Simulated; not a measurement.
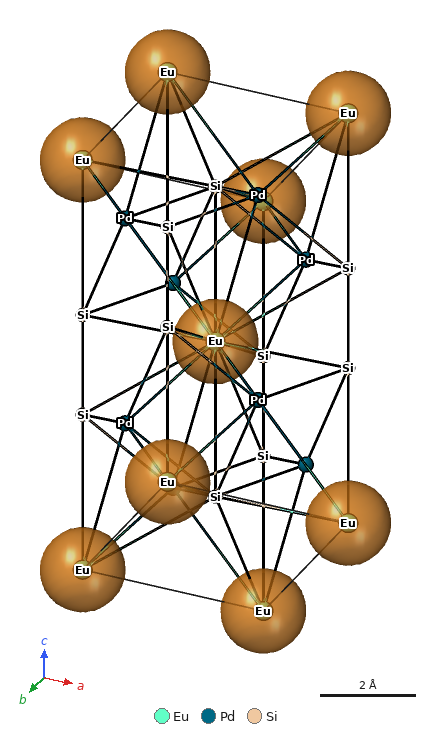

EuSi$_{2}$Pd$_{2}$. Isosurface of the spin density at +0.2 e/Å³ (orange), seen at an oblique angle. Sticks mark near contacts.

Space group I4/mmm; a structure from a database of computed crystals, not necessarily the ambient phase; computed pressure about −4 GPa in this cell; no Hubbard U on the f states and no spin–orbit coupling; spin-polarised.

The calculation used Kohn-Sham DFT of a periodic cell, PBEsol, built-in PAW.

Core electrons are frozen (PAW), and the valence fields are smoothed inside the atomic spheres.

```
Eu Pd Si
1.0
     4.23677    0.00000    0.00000
     0.00000    4.23677    0.00000
     0.00000    0.00000    9.95276
Eu Pd Si
2 4 4
Direct
  0.00000 0.00000 0.00000
  0.50000 0.50000 0.50000
  0.00000 0.50000 0.25000
  0.50000 0.00000 0.75000
  0.50000 0.00000 0.25000
  0.00000 0.50000 0.75000
  0.00000 0.00000 0.37845
  0.50000 0.50000 0.87845
  0.00000 0.00000 0.62155
  0.50000 0.50000 0.12155
```

Which atoms carry the moments, and with what signs?

The spin density sits on Eu: +6.6 μB (×2) in one cell of 10 atoms: parallel moments, as they must be, since the calculation's own cell holds one magnetic site. The cell of the calculation (5 atoms) carries 6.8 μB of net spin moment.

The PBEsol single point behind this (5 atoms in its input) took 29 s on 2 threads of Arm Neoverse V2, with a peak memory of 0.73 GiB. Launch command: `dft run input.yaml --threads 2 --pin off --max-ram 5632MiB --backend cpu --events-out ev --progress --plain --runs-dir out`. The host was shared with other jobs. The program was a development build.
